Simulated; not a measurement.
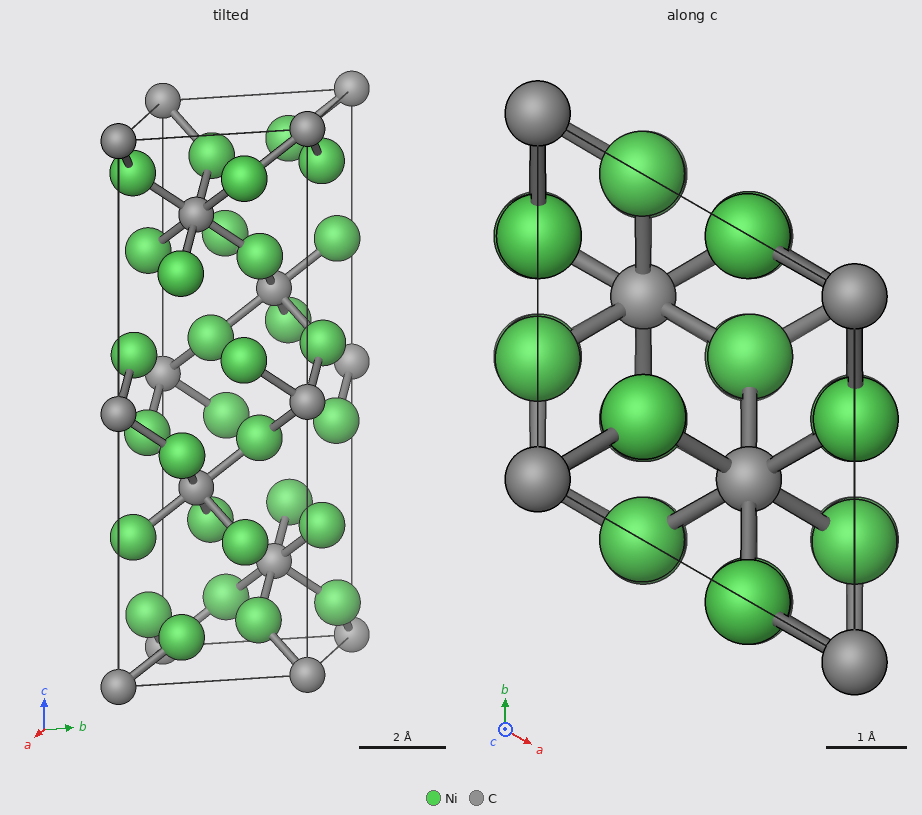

Shown here is a ball-and-stick view of the crystal, taken slightly off an axis and along the c axis. The edges of the conventional unit cell are marked.

Bonding distances used: C–Ni up to 2.37 Å (cut-off distances).

**What ratio of elements does the structure have?**

Ni3C. The cell holds 18 Ni, 6 C, counting shared atoms by their share.

**Which Bravais lattice does it have?**

Rhombohedral (trigonal R) lattice; the crystal system is trigonal.

**What is the coordination of Ni?**

Each Ni has two C in a bent arrangement at about 1.9 Å. Not all metal-metal contacts are counted.

**Describe the environment of the C atoms.**

Six Ni in an octahedral arrangement at about 1.9 Å.

**How do the bonded atoms link up through the crystal?**

The bonds build a three-dimensional framework.

Source of the structure: a structure as deposited in the Crystallography Open Database. This is the structure after a relaxation with the program, DFT PBE, scalar-relativistic, plane waves, PAW.

Time and hardware: the PBE cell relaxation behind this (8 atoms in its input) took 6.5 min of wall time on one thread of AMD EPYC 7R43 (Zen 3), with a peak memory of 0.99 GiB. The host was shared with other jobs. The program was a development build.
